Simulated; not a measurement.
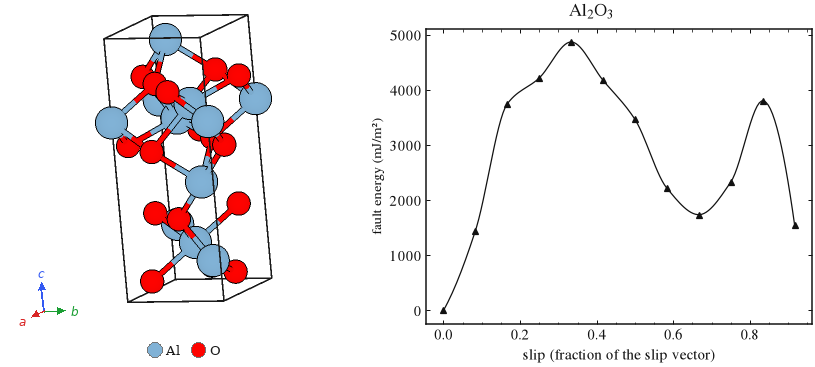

The figure shows the fault energy against slip for Al₂O₃, space group R-3 (No. 148). The cell is drawn beside the plot.

Structure:
```xyz
20
Lattice="-4.7713 0.0000 0.0000 -2.3857 -4.1321 0.0000 -2.3857 -1.3774 8.8618" Properties=species:S:1:pos:R:3 pbc="T T T"
Al   -1.6252   -0.9383    6.0371
Al   -4.0109   -2.3157    1.6062
Al   -4.0109   -2.3157    8.2526
Al   -6.3966   -3.6931    3.8217
Al   -1.6252   -0.9383    1.9651
Al   -6.3966   -3.6931    6.3960
Al   -4.0109   -2.3157    5.6782
Al   -6.3966   -3.6931    1.2473
O    -8.0979   -3.6070    7.0343
O    -3.3266   -0.8523    2.6034
O    -4.9361   -0.9914    0.6090
O    -4.9361   -3.7461    5.0399
O    -2.4014   -2.1766    0.6090
O    -4.7870   -0.7992    5.0399
O    -5.6204   -5.2095    7.0343
O    -5.6204   -2.4548    2.6034
O    -5.4713   -2.2627    7.0343
O    -3.0857   -3.6400    2.6034
O    -4.6952   -3.7791    0.6090
O    -2.3095   -2.4018    5.0399
```

Method: rigid slide of a crystal across a plane by tilting cell vector c, one fault a cell, unrelaxed, by plane-wave density functional theory with PAW datasets, free energies less that of the undisturbed cell; scalar-relativistic. Level: LDA, no spin polarisation.

```json
{"setting": "wave cutoff", "value": "420 eV"}
{"setting": "k mesh", "value": "6×6×3"}
{"setting": "occupations", "value": "Gaussian"}
{"setting": "smearing width", "value": "0.05 eV"}
{"setting": "k shift", "value": "(0, 0, 0) (mesh steps)"}
{"setting": "start", "value": "relaxed"}
{"setting": "height of the cut", "value": "0 (fraction of cell vector c)"}
{"setting": "slip vector", "value": "(1, 1) (multiples of cell vectors a and b)"}
```

From this curve and the settings, what does the calculation give for the shear traction and gap on the k mesh at the same points?

The shear traction goes from 0.00 GPa at slip 0.0000 to −43.64 GPa at 0.9167, not monotonically, with a high of 39.49 GPa at 0.0833. The gap on the k mesh stays open and runs from 6.169 eV at slip 0.0000 to 5.671 eV at 0.9167, with its least value, 4.247 eV, at 0.2500.

```csv
slip (fraction of the slip vector),shear traction (GPa),gap on the k mesh (eV)
0.0000,0.00,6.169
0.0833,39.49,5.692
0.1667,14.39,4.835
0.2500,10.55,4.247
0.3333,0.01,4.668
0.4167,-12.95,4.303
0.5000,-13.16,4.672
0.5833,-15.95,5.184
0.6667,0.00,5.656
0.7500,21.31,5.237
0.8333,0.06,5.107
0.9167,-43.64,5.671
```

Caveats: odd k mesh can miss points on the zone edge.

Timing: 12 of the runs behind this (LDA single point; inputs of 20 atoms) needed 32 to 62 s of wall time each (median 41 s), on 2 threads of Intel Xeon Platinum 8259CL (Skylake/Cascade Lake). Launch command: `dft run input.yaml --threads 2 --pin off --max-ram 5120MiB --backend cpu --events-out ev --progress --plain --runs-dir out`. The hosts were shared with other jobs. The program was a development build.
